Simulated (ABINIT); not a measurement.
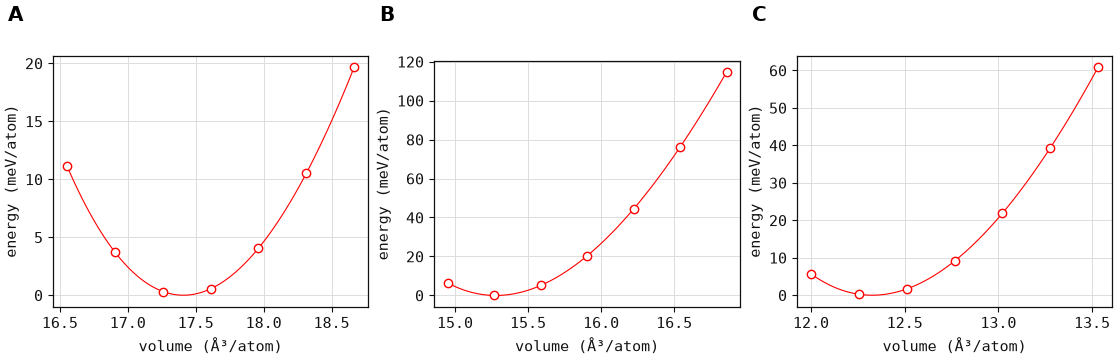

Each panel shows the energy against volume for one of these solids: Cu₃Pt, Pm-3m (No. 221); MgS, Fm-3m (No. 225); Pt, Im-3m (No. 229).

Method: plane-wave DFT, no spin polarisation; energies at scaled volumes of the given cell, shape and fractions fixed, counted from the fit's minimum, third-order Birch-Murnaghan fit (ABINIT 10.8.3). Level: PBEsol.

> Match the panels to the solids.

A is MgS (energy from 0.32 meV/atom to 19.66 meV/atom, V0 17.41 Å³/atom, B0 77.9 GPa); B is Pt (energy from 0 meV/atom to 115 meV/atom, V0 15.28 Å³/atom, B0 278 GPa); C is Cu₃Pt (energy from 0.26 meV/atom to 60.82 meV/atom, V0 12.33 Å³/atom, B0 200 GPa).

For Cu₃Pt, limits of the calculation: pressures at fixed basis lie under the slope of the energies; spin-orbit coupling left out, heavy elements.

For MgS, limits of the calculation: pressures at fixed basis lie under the slope of the energies.

For Pt, limits of the calculation: pressures at fixed basis lie under the slope of the energies; spin-orbit coupling left out, heavy elements.

Run times: 3 timed runs behind this (PBEsol equation of state) took 81 s to 17 min of wall time each, on one thread of Intel Xeon 6975P-C (Granite Rapids) or Intel Xeon Platinum 8488C (Sapphire Rapids). Launch command: `abinit run.abi > log 2>&1`. The hosts were shared with other jobs.
